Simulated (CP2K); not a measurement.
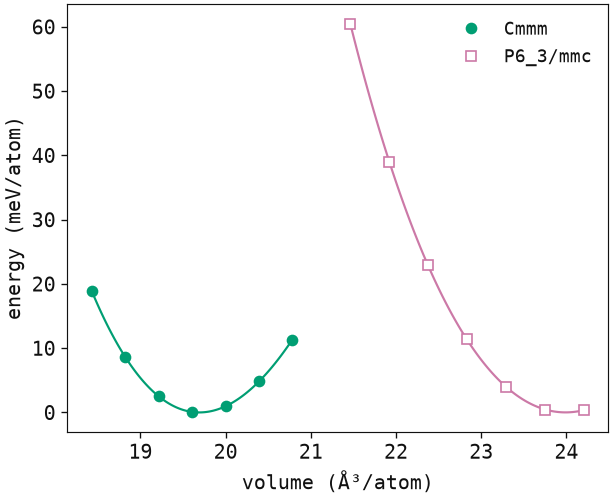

Plotted: energy against volume, with one curve for each structure, for Ge. Each energy curve has its own zero, so the curves don't rank the structures.

Method: DFT in Gaussian orbitals with a plane-wave density, no spin polarisation; energies at scaled volumes of the given cell, shape and fractions fixed, counted from the fit's minimum, third-order Birch-Murnaghan fit (CP2K 2026.2). Level: PBE.

occupations Fermi–Dirac; smearing width 0.05 eV; potentials GTH PBE with UZH TZVP basis; density cutoff 6123 eV.

Settings that differ: Cmmm: k mesh 11×11×10; P6_3/mmc: k mesh 8×8×4.

### Order the curves by fitted equilibrium volume, smallest first.

Cmmm 19.692, P6_3/mmc 23.990 Å³/atom.

### Order the curves by fitted bulk modulus, smallest first.

P6_3/mmc 59.4, Cmmm 66.2 GPa.

Keep in mind: the atomic fractions, and in a volume scan the shape, are frozen while scaling, which makes layered, chain and framework solids too stiff.

The computed values:

Cmmm:
```json
{"volume (Å³/atom)": "18.43", "energy (meV/atom)": "18.82"}
{"volume (Å³/atom)": "18.82", "energy (meV/atom)": "8.61"}
{"volume (Å³/atom)": "19.21", "energy (meV/atom)": "2.50"}
{"volume (Å³/atom)": "19.61", "energy (meV/atom)": "0.07"}
{"volume (Å³/atom)": "20.00", "energy (meV/atom)": "0.96"}
{"volume (Å³/atom)": "20.39", "energy (meV/atom)": "4.82"}
{"volume (Å³/atom)": "20.78", "energy (meV/atom)": "11.33"}
```

P6_3/mmc:
```json
{"volume (Å³/atom)": "21.46", "energy (meV/atom)": "60.50"}
{"volume (Å³/atom)": "21.92", "energy (meV/atom)": "39.03"}
{"volume (Å³/atom)": "22.38", "energy (meV/atom)": "22.86"}
{"volume (Å³/atom)": "22.83", "energy (meV/atom)": "11.35"}
{"volume (Å³/atom)": "23.29", "energy (meV/atom)": "3.99"}
{"volume (Å³/atom)": "23.75", "energy (meV/atom)": "0.44"}
{"volume (Å³/atom)": "24.20", "energy (meV/atom)": "0.36"}
```

Time and hardware: of two timed runs behind this (PBE equation of state), the shorter needed 1.9 min of wall time and the longer 2.1 min, on one thread of Arm Neoverse V1 or Intel Xeon Platinum 8488C (Sapphire Rapids). The hosts were shared with other jobs, which can slow a run.
